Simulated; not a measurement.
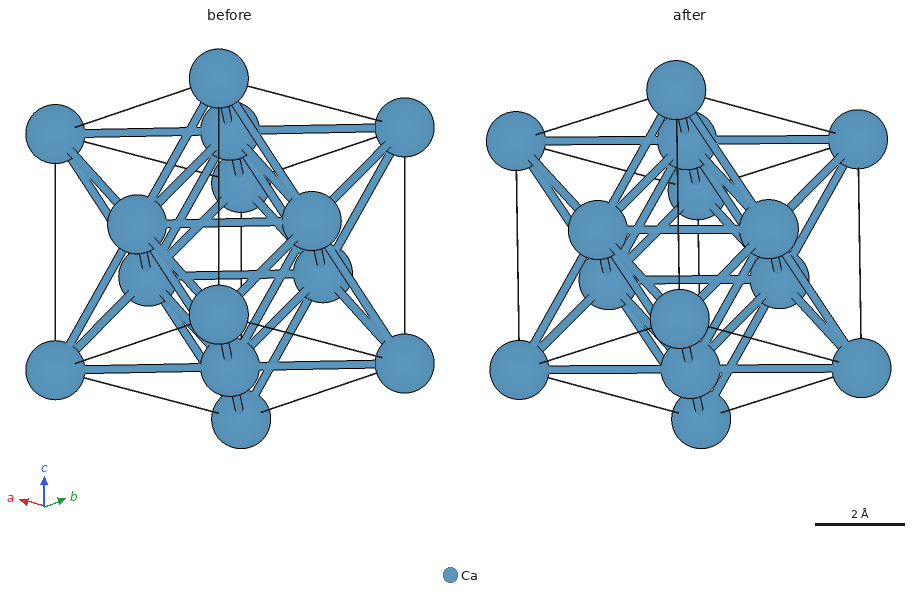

Left: a symmetric starting cell of Ca. Right: the same structure after one change, at the same scale. The picture is a ball-and-stick view of the conventional cell (4 times the calculation's cell), seen from a free direction. Lengths and directions refer to the drawn axes.

Level of theory: DFT PBEsol, scalar-relativistic, plane waves, PAW. (plane-wave cutoff 420 eV; k-point mesh 12 × 12 × 12; occupations gaussian; smearing width 0.1 eV; no spin polarisation)

**Which change leads from the left to the right?**

The cell is strained by −1.1 % along [1 −1 1] and −4.1 % across it (volume −9.0 %), the atoms keeping their fractional coordinates. No relaxation follows. The starting cell wasn't computed here and needn't be at equilibrium, so the pressure needn't be due to the change alone.

**What does the change do?**

Among the bonded contacts that change: Ca–Ca 3.952 → 3.790 to 3.870 Å. The space group (tolerance 0.01 Å) goes from Fm-3m (No. 225) to R-3m (No. 166). The pressure is 0.4 GPa (not all of it need come from the change, since the unchanged cell can be under pressure at this level too). The principal stresses (compression positive) are −0.2 GPa along [1 −1 1] and 0.7 GPa across it. All forces vanish by symmetry.

Timing: the PBEsol single point behind this needed 6.5 s (wall time) on one thread (processor not recorded). The command was `dft run input.yaml --threads 1 --pin off --max-ram 1331MiB --backend cpu --events-out ev --progress --plain --runs-dir out`. The program was a development build.
